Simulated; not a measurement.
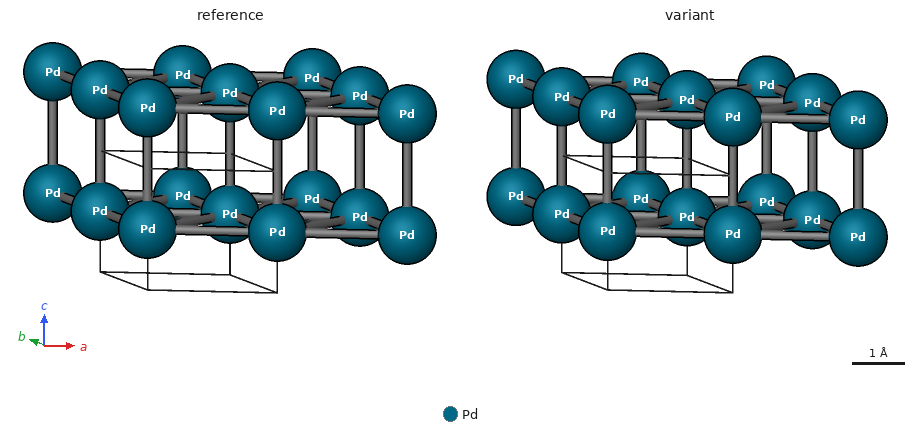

Left: a symmetric starting cell of Pd (made from another compound by putting Pd in place of Mo). Right: the same structure after one change, at the same scale. Style: ball-and-stick. Shown: the cell of the calculation, repeated 2 × 2 × 2 with one cell outlined, slightly off an axis.

The calculation used DFT PBE, scalar-relativistic, plane waves, PAW. (plane-wave cutoff 420 eV; k-point mesh 21 × 21 × 18; occupations gaussian; smearing width 0.1 eV; no spin polarisation)

> Which change leads from the left to the right?

All lengths are scaled by −3.5 % (volume −10.1 %), the atoms keeping their fractional coordinates. No relaxation follows. The starting cell wasn't computed here and needn't be at equilibrium, so the pressure needn't be due to the change alone.

> And its effect?

The pressure is 90.0 GPa (not all of it need come from the change, since the unchanged cell can be under pressure at this level too). The principal stresses (compression positive) are 114.4 GPa along c and 77.8 GPa across it. All forces vanish by symmetry. Among the bonded contacts that change: Pd–Pd 2.576 → 2.486 Å, Pd–Pd 2.406 → 2.322 Å. The space group stays P6/mmm (No. 191).

Cost: the PBE single point behind this took 12 s on one thread (processor not recorded). The command was `dft run input.yaml --threads 1 --pin off --max-ram 1331MiB --backend cpu --events-out ev --progress --plain --runs-dir out`. The program was a development build.
